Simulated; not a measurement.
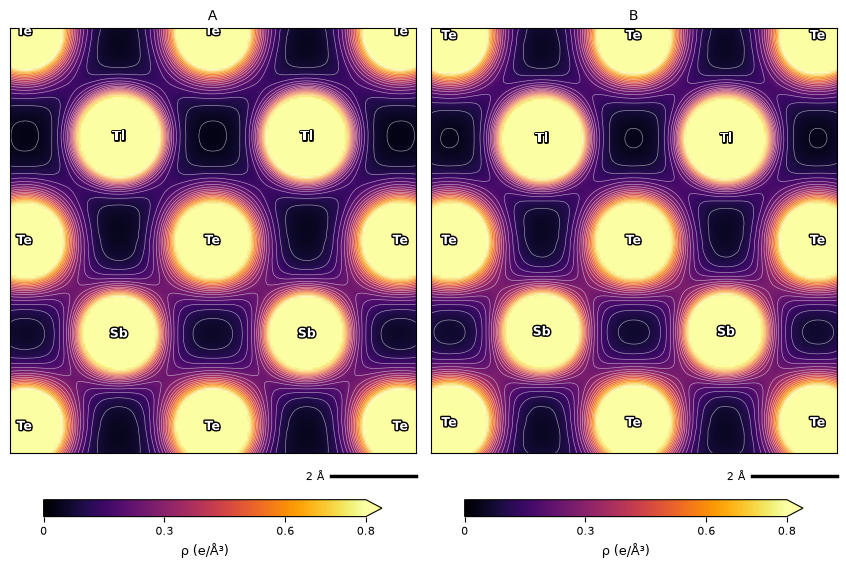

TlSbTe$_{2}$. The valence charge density (pseudo) of two cells that differ in size, on the (011) plane of each (indices in the axes of the calculation cell), at one length scale and on one colour scale: A has 33.6 Å³ an atom and B 31.6.

Theory: Kohn-Sham DFT of a periodic cell, PBE, built-in PAW.

Core electrons are frozen (PAW), and the valence fields are smoothed inside the atomic spheres.

What changes from the larger cell to the smaller?

Answer. From the larger cell to the smaller, Tl–Te goes from 3.33 to 3.27 Å, and the density at its midpoint from 0.16 to 0.17 e/Å³; Sb–Te goes from 3.13 to 3.07 Å, and the density at its midpoint from 0.25 to 0.28 e/Å³; the pressure goes from 0.6 to 3.4 GPa.

Timing: of two timed runs behind this (PBE single point; inputs of 4 atoms), the shorter took 5.3 s of wall time and the longer 6.2 s, on 2 threads of Intel Xeon at 2.6 GHz (Ice Lake). The hosts were shared, so the times are rough. The program was a development build.
